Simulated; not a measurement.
## TiPd: one change and its effect

System: TiPd (Pm-3m, 2 atoms in the cell).
Method of run 1: DFT, LDA, all-electron LAPW, scalar-relativistic, no spin polarisation.

The structure derives from a Materials Project entry. Text and figures count atoms from 1; the logs count them from 0 in places.

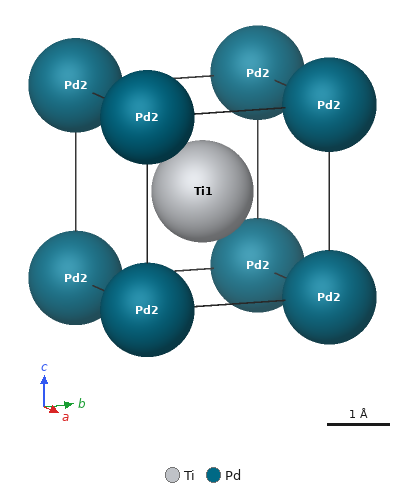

**Figure 1.** The structure as given in the input (spheres-only view of the cell of the calculation, seen slightly off an axis; atoms are numbered from 1 in the order of the input).

**The input, run 1**
```yaml
crystal:
  lattice:
    - [3.1758, 0.0, 0.0]
    - [0.0, 3.1758, 0.0]
    - [0.0, 0.0, 3.1758]
  atoms:
    - { symbol: Ti, position: [0.5, 0.5, 0.5] }
    - { symbol: Pd, position: [0.0, 0.0, 0.0] }
kpoints:
  mp_grid: { grid: [13, 13, 13] }
scf:
  occupations: { method: fermi_dirac, width: 0.15 }
hamiltonian:
  xc: lda
  pseudopotentials: { kind: all_electron, lapw: { basis_error: 0.0005 } }
output:
  forces: true
  stress: true
  eigenvalues: true
```

Hardware: 1 thread of an x86-64 CPU, shared host.

**Output, shortened to warnings, some set-up lines, iterations and results (run 1)**
```
Basis set: ecut = 272.4092270414809 eV, 341 PW (Γ), exchange–correlation at level 2
Symmetry: 48 space group operations
k-points: 84 of 2197
Initial density: superposition of atomic densities (chi_scale 0.1, normalization cell, long waves kept (reshape's long-wave potential 0.00 eV rms))
[...]
SCF iter   1: F=—  HF=-160368.606259 eV  |F-HF|=—  |Δ(HF+E_count)|=         —  Δρ=1.75e-1  dr2=1.77e1  ethr=4.43e-2  ⟨swp⟩=2.0  Hψ=13576  notcnv=0
SCF iter   2: F=—  HF=-160385.233562 eV  |F-HF|=—  |Δ(HF+E_count)|=    1.66e1  Δρ=1.52e-1  dr2=1.32e1  ethr=4.43e-2  ⟨swp⟩=2.8  Hψ=6261  notcnv=0
SCF iter   3: F=—  HF=-160368.006444 eV  |F-HF|=—  |Δ(HF+E_count)|=    1.72e1  Δρ=9.30e-2  dr2=5.05e0  ethr=3.29e-2  ⟨swp⟩=2.0  Hψ=6132  notcnv=0
SCF iter   4: F=—  HF=-160363.847649 eV  |F-HF|=—  |Δ(HF+E_count)|=    4.16e0  Δρ=1.82e-2  dr2=1.98e-1  ethr=4.95e-4  ⟨swp⟩=2.0  Hψ=10571  notcnv=0
SCF iter   5: F=—  HF=-160363.654964 eV  |F-HF|=—  |Δ(HF+E_count)|=         —  Δρ=7.94e-3  dr2=3.18e-2  ethr=4.95e-4  ⟨swp⟩=2.0  Hψ=6095  notcnv=0
SCF iter   6: F=—  HF=-160363.647187 eV  |F-HF|=—  |Δ(HF+E_count)|=   7.78e-3  Δρ=3.57e-3  dr2=7.37e-3  ethr=7.95e-5  ⟨swp⟩=2.0  Hψ=6329  notcnv=0
SCF iter   7: F=—  HF=-160363.646670 eV  |F-HF|=—  |Δ(HF+E_count)|=   5.17e-4  Δρ=2.72e-3  dr2=4.50e-3  ethr=1.84e-5  ⟨swp⟩=2.0  Hψ=6328  notcnv=0
SCF iter   8: F=—  HF=-160363.645464 eV  |F-HF|=—  |Δ(HF+E_count)|=   1.21e-3  Δρ=5.38e-4  dr2=1.90e-4  ethr=1.12e-5  ⟨swp⟩=2.0  Hψ=6328  notcnv=0
SCF iter   9: F=—  HF=-160363.645507 eV  |F-HF|=—  |Δ(HF+E_count)|=   4.34e-5  Δρ=6.63e-4  dr2=2.79e-4  ethr=4.75e-7  ⟨swp⟩=2.0  Hψ=6328  notcnv=0
SCF iter  10: F=—  HF=-160363.645420 eV  |F-HF|=—  |Δ(HF+E_count)|=   8.73e-5  Δρ=1.15e-4  dr2=8.12e-6  ethr=4.75e-7  ⟨swp⟩=2.0  Hψ=6328  notcnv=0
SCF iter  11: F=—  HF=-160363.645418 eV  |F-HF|=—  |Δ(HF+E_count)|=   2.17e-6  Δρ=3.01e-5  dr2=5.57e-7  ethr=2.03e-8  ⟨swp⟩=2.0  Hψ=6328  notcnv=0
SCF iter  12: F=-160363.645418 eV  HF=-160363.645418 eV  |F-HF|=6.31e-8  |Δ(HF+E_count)|=   1.42e-7  Δρ=5.83e-6  dr2=2.00e-8  ethr=1.39e-9  ⟨swp⟩=2.0  Hψ=6328  notcnv=0
SCF 1 converged in 12 iterations: F = -160363.645418 eV  dr2 = 2.00e-8
SCF converged after 12 iterations
Free energy (F): -160363.645418 eV
Harris-Foulkes:  -160363.645418 eV  (|F-HF|=6.31e-8)
Internal energy: -160363.419040 eV  (E = F + TS)
E sigma→0 (E₀):  -160363.532229 eV
Entropy (-TS):   -0.226378 eV (-113.189 meV/atom)
Fermi energy:    17.670768 eV
--- Per-component energies (eV) ---
  E_band       = -3382.396397
  E_kinetic    = 166513.418126
  E_xc         = -4889.496358
  E_electrostatic = -321987.340809  (all electrons and nuclei)
  E_smearing   = -0.226378  (= −TS)
  E_closure    = 0.000000  (closes the sum)
  E_atoms      = -160350.045085  (free atoms, spherical and without spin; not in F)
  Σ components = -160363.645418   (vs F -160363.645418, Δ=0.00e0)
  Basis errors (estimates in eV, not in F): energy 1.0e-4 per atom: plane waves 8.1e-5 (4.2e-5 summed), levels above the bands 2.0e-21, relativity 4.4e-9, radial functions 2.2e-5, core shells 2.2e-7; eigenvalues (radial functions only) 7.8e-7; not estimated: angular momenta, meshes, grids; target …
--- Forces (eV/Å), atoms counted from 1 ---
  atom   1  Ti    -0.00000000    -0.00000000    -0.00000000
  atom   2  Pd    -0.00000000     0.00000000     0.00000000
  max |Σ_I F_I| component: 7.63e-30 eV/Å
--- Stress (GPa, compression-positive) ---
      -10.587706       0.000000       0.000000
        0.000000     -10.587706       0.000000
        0.000000       0.000000     -10.587706
  P = ⅓ Tr σ = -10.5877 GPa (-105.877 kbar)
```

Run 2 used a changed input.

**The two runs side by side**

| quantity | run 1 | run 2 |
| --- | --- | --- |
| outcome | converged | converged |
| free energy per atom (eV) | −80181.8227 | −80181.7645 |
| energy per atom, smearing taken to zero (eV) | −80181.7661 | −80181.7649 |
| pressure (GPa) | −10.59 | −11.12 |
| largest force (eV/Å) | 0.000 | 0.000 |
| SCF iterations | 12 | 12 |
| irreducible k-points | 84 | 84 |
| plane waves at Γ | 341 | 341 |
| wall time (shared host) | 14 s | 14 s |

What was changed in the input?

The change (lines with − go, lines with + come):
```diff
-  occupations: { method: fermi_dirac, width: 0.15 }
+  occupations: { method: methfessel_paxton, width: 0.2 }
```

The energy of run 2 (smearing taken to zero) is 1.2 meV per atom higher, which measures how much it depends on this numerical setting. The pressure goes from −10.59 to −11.12 GPa. The number of SCF iterations is the same.

**Output, shortened to warnings, some set-up lines, iterations and results (run 2)**
```
Basis set: ecut = 272.4092270414809 eV, 341 PW (Γ), exchange–correlation at level 2
Symmetry: 48 space group operations
k-points: 84 of 2197
Initial density: superposition of atomic densities (chi_scale 0.1, normalization cell, long waves kept (reshape's long-wave potential 0.00 eV rms))
[...]
SCF iter   1: F=—  HF=-160368.426186 eV  |F-HF|=—  |Δ(HF+E_count)|=         —  Δρ=1.80e-1  dr2=1.87e1  ethr=4.67e-2  ⟨swp⟩=2.0  Hψ=13154  notcnv=0
SCF iter   2: F=—  HF=-160386.367462 eV  |F-HF|=—  |Δ(HF+E_count)|=    1.79e1  S|Δr|=    0.00e0  Δρ=1.55e-1  dr2=1.37e1  ethr=4.67e-2  ⟨swp⟩=3.0  Hψ=6169  notcnv=0
SCF iter   3: F=—  HF=-160368.281573 eV  |F-HF|=—  |Δ(HF+E_count)|=    1.81e1  S|Δr|=    0.00e0  Δρ=9.66e-2  dr2=5.45e0  ethr=3.41e-2  ⟨swp⟩=2.0  Hψ=5968  notcnv=0
SCF iter   4: F=—  HF=-160363.693038 eV  |F-HF|=—  |Δ(HF+E_count)|=    4.59e0  S|Δr|=    0.00e0  Δρ=1.16e-2  dr2=7.38e-2  ethr=1.84e-4  ⟨swp⟩=2.0  Hψ=10235  notcnv=0
SCF iter   5: F=—  HF=-160363.534312 eV  |F-HF|=—  |Δ(HF+E_count)|=         —  Δρ=6.43e-3  dr2=1.64e-2  ethr=1.84e-4  ⟨swp⟩=2.8  Hψ=6342  notcnv=0
SCF iter   6: F=—  HF=-160363.530031 eV  |F-HF|=—  |Δ(HF+E_count)|=   4.28e-3  S|Δr|=    0.00e0  Δρ=2.79e-3  dr2=4.19e-3  ethr=4.11e-5  ⟨swp⟩=2.0  Hψ=6152  notcnv=0
SCF iter   7: F=—  HF=-160363.529761 eV  |F-HF|=—  |Δ(HF+E_count)|=   2.70e-4  S|Δr|=    0.00e0  Δρ=2.22e-3  dr2=2.87e-3  ethr=1.05e-5  ⟨swp⟩=2.0  Hψ=6152  notcnv=0
SCF iter   8: F=—  HF=-160363.529063 eV  |F-HF|=—  |Δ(HF+E_count)|=   6.99e-4  S|Δr|=    0.00e0  Δρ=4.57e-4  dr2=1.34e-4  ethr=7.18e-6  ⟨swp⟩=2.0  Hψ=6113  notcnv=0
SCF iter   9: F=—  HF=-160363.529085 eV  |F-HF|=—  |Δ(HF+E_count)|=   2.26e-5  S|Δr|=    0.00e0  Δρ=5.31e-4  dr2=1.79e-4  ethr=3.34e-7  ⟨swp⟩=2.0  Hψ=6152  notcnv=0
SCF iter  10: F=—  HF=-160363.529033 eV  |F-HF|=—  |Δ(HF+E_count)|=   5.24e-5  S|Δr|=    0.00e0  Δρ=1.47e-4  dr2=1.38e-5  ethr=3.34e-7  ⟨swp⟩=2.0  Hψ=6152  notcnv=0
SCF iter  11: F=—  HF=-160363.529029 eV  |F-HF|=—  |Δ(HF+E_count)|=   3.82e-6  S|Δr|=    0.00e0  Δρ=3.50e-5  dr2=7.88e-7  ethr=3.45e-8  ⟨swp⟩=2.0  Hψ=6152  notcnv=0
SCF iter  12: F=-160363.529029 eV  HF=-160363.529029 eV  |F-HF|=4.46e-8  |Δ(HF+E_count)|=   2.09e-7  S|Δr|=    0.00e0  Δρ=5.40e-6  dr2=1.74e-8  ethr=1.97e-9  ⟨swp⟩=2.0  …
SCF 1 converged in 12 iterations: F = -160363.529029 eV  dr2 = 1.74e-8
SCF converged after 12 iterations
Stability not checked: this state was not tested for a lower state beside it, because cold or Methfessel-Paxton smearing, or corrected tetrahedra, fill the levels in a way that the test cannot read (fill_not_monotonic; see scf.lower_state_search)
Free energy (F): -160363.529029 eV
Harris-Foulkes:  -160363.529029 eV  (|F-HF|=4.46e-8)
Internal energy: -160363.531889 eV  (E = F + TS)
E sigma→0 (E₀):  -160363.529744 eV
Entropy (-TS):   0.002860 eV (1.430 meV/atom)
Fermi energy:    17.672513 eV
--- Per-component energies (eV) ---
  E_band       = -3382.785386
  E_kinetic    = 166513.235554
  E_xc         = -4889.421949
  E_electrostatic = -321987.345493  (all electrons and nuclei)
  E_smearing   = 0.002860  (= −TS)
  E_closure    = 0.000000  (closes the sum)
  E_atoms      = -160350.045085  (free atoms, spherical and without spin; not in F)
  Σ components = -160363.529029   (vs F -160363.529029, Δ=0.00e0)
  Basis errors (estimates in eV, not in F): energy 9.7e-5 per atom: plane waves 8.1e-5 (4.2e-5 summed), levels above the bands 1.1e-63, relativity 4.5e-9, radial functions 1.6e-5, core shells 2.2e-7; eigenvalues (radial functions only) 7.8e-7; not estimated: angular momenta, meshes, grids; target …
--- Forces (eV/Å), atoms counted from 1 ---
  atom   1  Ti    -0.00000000     0.00000000     0.00000000
  atom   2  Pd    -0.00000000     0.00000000    -0.00000000
  max |Σ_I F_I| component: 7.63e-30 eV/Å
--- Stress (GPa, compression-positive) ---
      -11.120425       0.000000       0.000000
        0.000000     -11.120425       0.000000
        0.000000       0.000000     -11.120425
  P = ⅓ Tr σ = -11.1204 GPa (-111.204 kbar)
```

For run 1: The cell is under a tension of 10.6 GPa at this level, so it is not at its equilibrium volume. For run 2: The cell is under a tension of 11.1 GPa at this level, so it is not at its equilibrium volume.
